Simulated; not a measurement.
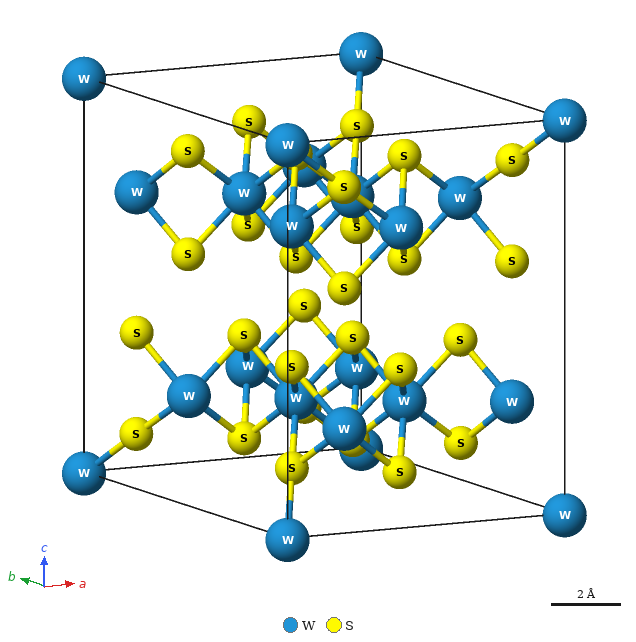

The crystal in a ball-and-stick representation, seen from a general direction. The simulation cell is outlined; an atom on or near a face, edge or corner is repeated at each equivalent position.

Give a description of the structure.

The structure is one of W$_{15}$S$_{28}$. Within 0.01 Å the space group is P-3 (No. 147), primitive hexagonal. One cell contains 15 W, 28 S, 43 atoms in all. The W atoms are each bonded to six S at about 2.4 Å. Not all metal-metal contacts are counted. The bonds build W15S28 layers parallel to (001).

Starting structure: a structure listed in the Materials Project, repeated into a supercell with a point defect put in. The atoms were relaxed in a fixed cell with DFT PBE+D3(BJ), scalar-relativistic, plane waves, PAW.

Timing: a run of the PBE+D3(BJ) relaxation behind this (43 atoms in its input) took 11 min of wall time on 4 threads of Arm Neoverse N1, with a peak memory of 3.6 GiB. The host was shared with other jobs. The program was a development build.
